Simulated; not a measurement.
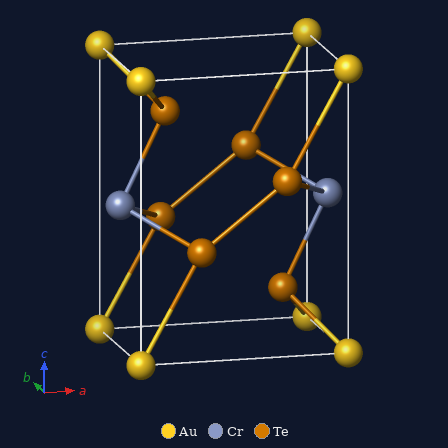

System: CrTe₄Au, space group P2/m (No. 10). The picture shows the cell.

The given structure:
```yaml
crystal:
  lattice:
    - [5.56261, 0.00000, 0.04131]
    - [0.00000, 4.07095, 0.00000]
    - [-0.08793, 0.00000, 7.57303]
  atoms:
    - { symbol: Au, position: [0.00000, 0.00000, 0.00000] }
    - { symbol: Cr, position: [0.00000, 0.50000, 0.50000] }
    - { symbol: Te, position: [0.78395, 0.50000, 0.17689] }
    - { symbol: Te, position: [0.70632, 0.00000, 0.61675] }
    - { symbol: Te, position: [0.21605, 0.50000, 0.82311] }
    - { symbol: Te, position: [0.29368, 0.00000, 0.38325] }
```

One of the inputs:
```
crystal:
  lattice:
    - [5.5626098762, 0.0, 0.0413104361]
    - [0.0, 4.0709531195, 0.0]
    - [-0.0879312246, 0.0, 7.5730321314]
  atoms:
    - { symbol: Au, position: [0.0, 0.0, 0.0] }
    - { symbol: Cr, position: [0.0, 0.5, 0.5] }
    - { symbol: Te, position: [0.7839501013, 0.5, 0.1768858529] }
    - { symbol: Te, position: [0.7063168085, 0.0, 0.6167458236] }
    - { symbol: Te, position: [0.2160498987, 0.5, 0.8231141471] }
    - { symbol: Te, position: [0.2936831915, 0.0, 0.3832541764] }
basis:
  ecutwfc: 420
  ecutrho_ratio: 4
kpoints:
  mp_grid: { grid: [6, 8, 4] }
hamiltonian:
  xc: pbe
scf:
  occupations: { method: gaussian, width: 0.05 }
output:
  forces: true
  stress: true
  eigenvalues: true
```

Launched with:
```bash
dft run input.yaml --threads 4 --pin off --max-ram 7168MiB --backend cpu --events-out ev --progress --plain --runs-dir out
```

Calculation: plane-wave density functional theory, PAW datasets, Gaussian smearing 0.05 eV: magnetic starts at the geometry given; energies counted from the first row's state on a like mesh; signs (u up, d down) over the magnetic atoms in order. Level: PBE, collinear spin, no spin-orbit coupling.

PAW set soft_2; wave cutoff 420 eV; k mesh of first row 6×8×4.

Key: 1 = ferromagnetic (signs u); 2 = no spin polarisation; 3 = small parallel starting moments (signs u).

Predict the energy relative to the first start of each magnetic start.

Among these starts the lowest are no. 1 and no. 3, which are equal within what the calculation resolves; no. 2 is 178 meV/atom higher.

```
magnetic start  energy relative to the first start (meV/atom)  largest moment (μB)  pressure (GPa)
         no. 1                                              0                2.857            0.01
         no. 2                                            178                0.000           -2.35
         no. 3                                              0                2.857            0.01
```

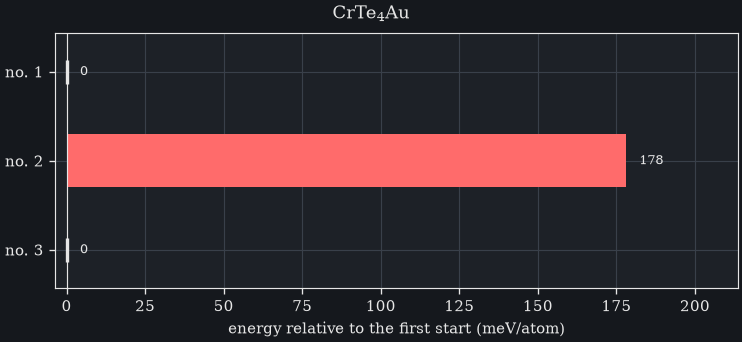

Wall-clock times with 6 atoms in the input, where recorded: PBE single point (2 runs), 11 to 46 s each; PBE cell relaxation, 2.9 min. They ran on 4 threads of Arm Neoverse V2. Each time covers all that its run computed. The hosts were shared, and the program was a development build.
